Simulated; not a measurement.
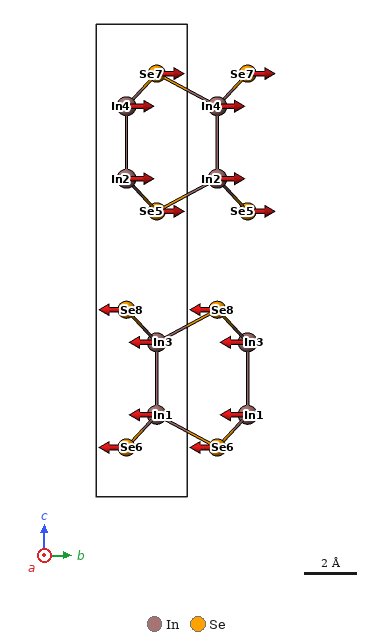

Energy scan for a crystal of InSe (P6_3/mmc), in which a normal mode at the zone centre (one arbitrary combination within a set of 2 degenerate modes) is frozen in with the cell fixed, the amplitude being the largest displacement of an atom. The picture shows the reference cell. The red arrows give the direction of positive displacement. A ball-and-stick model of the cell of the calculation, repeated 2 × 2 × 1 with one cell outlined, seen along the a axis.

Computed with DFT PBE, scalar-relativistic, plane waves, PAW. Set-up: plane-wave cutoff 420 eV; k-point mesh 12 × 12 × 2; occupations gaussian; smearing width 0.05 eV; no spin polarisation. Energies (free energies at the smearing named) are counted from the relaxed crystal.

```
CELL_PARAMETERS angstrom
4.08963 0.00000 0.00000
-2.04481 3.54172 0.00000
0.00000 0.00000 18.40301
ATOMIC_POSITIONS crystal
In 0.33333 0.66667 0.17323
In 0.66667 0.33333 0.67323
In 0.33333 0.66667 0.32677
In 0.66667 0.33333 0.82677
Se 0.33333 0.66667 0.60417
Se 0.66667 0.33333 0.10417
Se 0.33333 0.66667 0.89583
Se 0.66667 0.33333 0.39583
```

Question: Give the energy at each point (the amplitude: −0.40, −0.20, 0.00, 0.10, 0.30 Å).

Answer:
| largest displacement (Å) | energy change (meV/cell) |
| --- | --- |
| −0.40 | 3.74 |
| −0.20 | 1.32 |
| 0.00 | 0.00 |
| 0.10 | 0.46 |
| 0.30 | 4.68 |

The harmonic wavenumber of the mode is 5 cm⁻¹, a very soft mode. The lowest computed point lies at the amplitude 0.00 Å (0.00 meV/cell). At the ends of the scan the energy is 3.74 meV/cell (−0.40 Å) and 4.68 meV/cell (0.30 Å).

The computed profile:

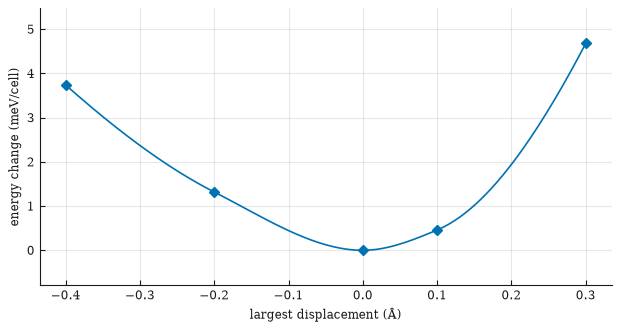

Limits of the set-up: without a dispersion correction the spacing of layers or molecules that only dispersion holds together is unreliable.

Wall times, where recorded: PBE single point (5 runs, 8 atoms), 34 to 83 s each; PBE phonon run, 7.2 min. They ran on 2 threads of Intel Xeon at 2.5 GHz (Skylake/Cascade Lake). Launch command: `dft run input.yaml --threads 2 --pin off --max-ram 5120MiB --backend cpu --events-out ev --progress --plain --runs-dir out`. The times give a sense of scale, and aren't a controlled comparison. The hosts were shared, so the times are rough. The program was a development build.
